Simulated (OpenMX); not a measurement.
# A series of single points on Br

System: Br (I4/mmm, 1 atom in the cell).
Method: Kohn-Sham DFT of a periodic cell, PBE, OpenMX 2013 PBE set, no spin polarisation (OpenMX 3.8.5).

The 7 runs differ only in the geometry, by an even scaling of the cell at fixed fractional positions. The structure derives from a Materials Project entry.

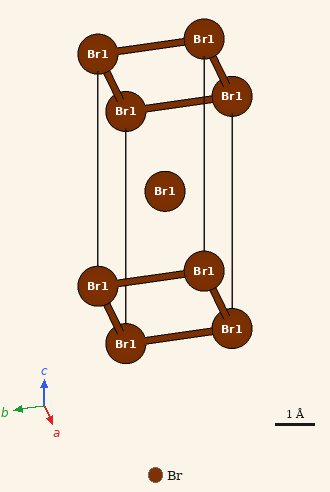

Figure 1. The structure of run 4 (ball-and-stick view of the cell 2 times as large as that of the calculation, set on its symmetry axes, seen at an oblique angle; atoms are numbered from 1 in the order of the input).

### Input of run 4
```
System.CurrrentDirectory             ./
System.Name                          Br
DATA.PATH                            ./DFT_DATA13
level.of.stdout                      1
level.of.fileout                     0
Species.Number                       1
<Definition.of.Atomic.Species
  Br  Br7.0-s3p2d2           Br_PBE13
Definition.of.Atomic.Species>

Atoms.Number                         1
Atoms.SpeciesAndCoordinates.Unit     FRAC
<Atoms.SpeciesAndCoordinates
    1  Br    0.0000000000    0.0000000000    0.0000000000   3.500  3.500
Atoms.SpeciesAndCoordinates>

Atoms.UnitVectors.Unit               Ang
<Atoms.UnitVectors
    -1.4234917050    1.4234917050    3.5775173700
     1.4234917050   -1.4234917050    3.5775173700
     1.4234917050    1.4234917050   -3.5775173700
Atoms.UnitVectors>

scf.XcType                           GGA-PBE
scf.SpinPolarization                 off
scf.ElectronicTemperature            580.226
scf.energycutoff                     260.0
scf.maxIter                          100
scf.EigenvalueSolver                 band
scf.Kgrid                            13 13 13
scf.Mixing.Type                      rmm-diisk
scf.Init.Mixing.Weight               0.05
scf.Min.Mixing.Weight                0.001
scf.Max.Mixing.Weight                0.3
scf.Mixing.History                   25
scf.Mixing.StartPulay                8
scf.criterion                        1.0e-8
scf.stress.tensor                    on
MD.Type                              nomd
```

Command:
```bash
openmx Br.dat -nt 1 > Br.std
```

Lattice vectors (Å) and fractional positions of run 4:
```
  -1.423492    1.423492    3.577517
   1.423492   -1.423492    3.577517
   1.423492    1.423492   -3.577517
Br  0.000000  0.000000  0.000000
```

Run 2 has the same physical settings and fractional positions; its lattice vectors (Å) are:
```
  -1.404253    1.404253    3.529167
   1.404253   -1.404253    3.529167
   1.404253    1.404253   -3.529167
```

### Results, with one run withheld

| run | volume per atom (Å³) | free energy per atom, from the lowest run given (meV) |
| --- | --- | --- |
| 1 | 27.257 | 41.54 |
| 2 | 27.837 | ? |
| 3 | 28.417 | 15.24 |
| 4 | 28.997 | 7.33 |
| 5 | 29.577 | 2.33 |
| 6 | 30.157 | 0.00 |
| 7 | 30.737 | 0.06 |

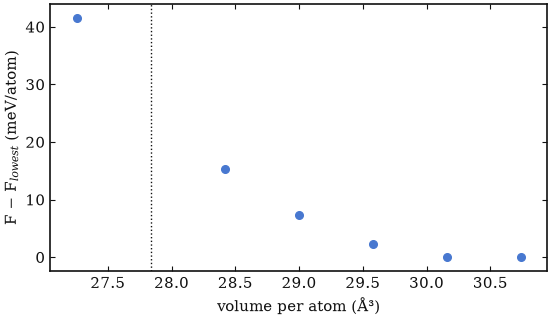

Figure 2. Free energy per atom of the runs given; the dotted line marks run 2.

Fit the runs given and predict run 2.

A cubic polynomial in V^(−2/3) (the Birch–Murnaghan form), fitted to the 6 runs given, misses them by at most 0.02 meV per atom. With x = V^(−2/3) − 0.10557 Å⁻², it reads F = 5.6884 + 4010.9 x + 6.8644e+05 x² + 2.995e+06 x³ (meV per atom). At run 2 it gives 26.53 meV per atom, and the run itself gives 26.51. The fit has its minimum at 30.433 Å³ per atom, where V d²F/dV² gives 32.5 GPa. Cell shape and fractional positions are held, so this is the stiffness under even scaling; the relaxed bulk modulus wasn't computed and can be far lower in a crystal of layers, chains or molecules like this one.

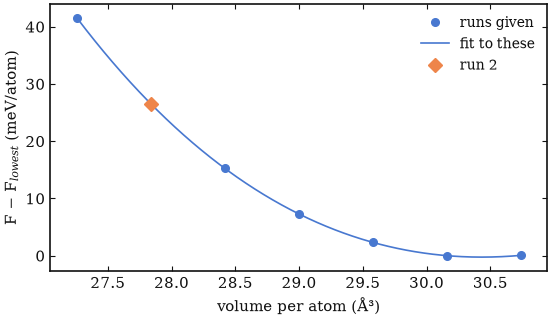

Figure 3. The fit and the withheld run.

### Some lines of the output (run 2)
```
[...]
  Cell_Volume =    187.853531669261 (Bohr^3)
        Total energy (Hartree) at MD = 1
   kloop=0
   kloop=1
   kloop=1098
```

Notes: The cell holds an odd number of electrons but the run has no spin polarisation. With a small basis of atomic orbitals these values can differ much from converged plane-wave results.

Cost: 7 timed runs behind this (PBE single point) took 20 to 21 s of wall time each (median 20 s), on one thread of Arm Neoverse V2. The hosts were shared with other jobs.
